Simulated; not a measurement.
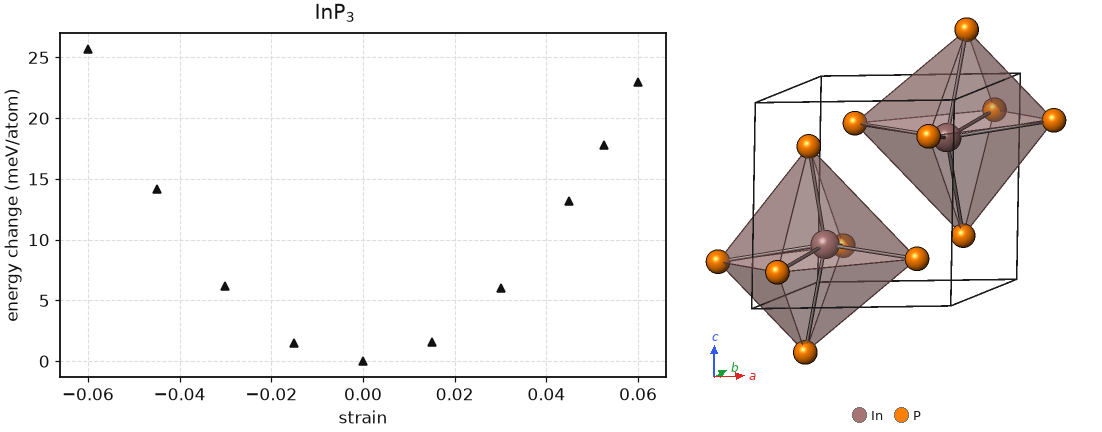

Plotted: energy change against strain for InP₃, space group R-3m (No. 166). The cell is drawn beside the plot.

Structure:
```xyz
8
Lattice="3.7150 2.1448 3.2794 -3.7150 2.1448 3.2794 0.0000 -4.2897 3.2794" Properties=species:S:1:pos:R:3 pbc="T T T"
In    0.0000    0.0000    2.6886
In    0.0000    0.0000    7.1496
P     2.0563   -1.1872    6.0033
P     0.0000    2.3744    6.0033
P    -2.0563   -1.1872    6.0033
P    -2.0563    1.1872    3.8349
P     2.0563    1.1872    3.8349
P     0.0000   -2.3744    3.8349
```

Computed with an electronic-structure code: homogeneous strain of a crystal along one Voigt pattern with engineering shear, fractional coordinates fixed, by plane-wave density functional theory with PAW datasets, free energies less that of the undisturbed cell, pressure positive in compression; scalar-relativistic. Level: PBEsol, no spin polarisation.

wave cutoff 420 eV; k mesh 6×6×6; occupations Gaussian; smearing width 0.15 eV; k shift (0, 0, 0) (mesh steps); start relaxed; strain pattern (0, 0, 1, 0, 0, 0) (xx yy zz yz xz xy with engineering shear).

From this curve and the settings, what does the calculation give for the tensile stress summed over the strain pattern and pressure at the same points?

The tensile stress summed over the strain pattern rises from −7.3 GPa at strain −0.0600 to 6.0 GPa at 0.0600, and changes sign near 0.000. The pressure falls from 4.929 GPa at strain −0.0600 to −3.541 GPa at 0.0600, and changes sign near 0.000.

```json
{"strain": "-0.0600", "tensile stress summed over the strain pattern (GPa)": "-7.3", "pressure (GPa)": "4.929"}
{"strain": "-0.0450", "tensile stress summed over the strain pattern (GPa)": "-5.3", "pressure (GPa)": "3.532"}
{"strain": "-0.0300", "tensile stress summed over the strain pattern (GPa)": "-3.4", "pressure (GPa)": "2.255"}
{"strain": "-0.0150", "tensile stress summed over the strain pattern (GPa)": "-1.7", "pressure (GPa)": "1.090"}
{"strain": "0.0000", "tensile stress summed over the strain pattern (GPa)": "0.0", "pressure (GPa)": "0.004"}
{"strain": "0.0150", "tensile stress summed over the strain pattern (GPa)": "1.7", "pressure (GPa)": "-1.004"}
{"strain": "0.0300", "tensile stress summed over the strain pattern (GPa)": "3.2", "pressure (GPa)": "-1.928"}
{"strain": "0.0450", "tensile stress summed over the strain pattern (GPa)": "4.6", "pressure (GPa)": "-2.772"}
{"strain": "0.0525", "tensile stress summed over the strain pattern (GPa)": "5.3", "pressure (GPa)": "-3.165"}
{"strain": "0.0600", "tensile stress summed over the strain pattern (GPa)": "6.0", "pressure (GPa)": "-3.541"}
```

Time and hardware: 10 of the runs behind this (PBEsol single point; inputs of 8 atoms) needed 4.8 to 7 s of wall time each (median 5.3 s), on 2 threads of Arm Neoverse V2. Launch command: `dft run input.yaml --threads 2 --pin off --max-ram 5120MiB --backend cpu --events-out ev --progress --plain --runs-dir out`. The hosts were shared, and the program was a development build.
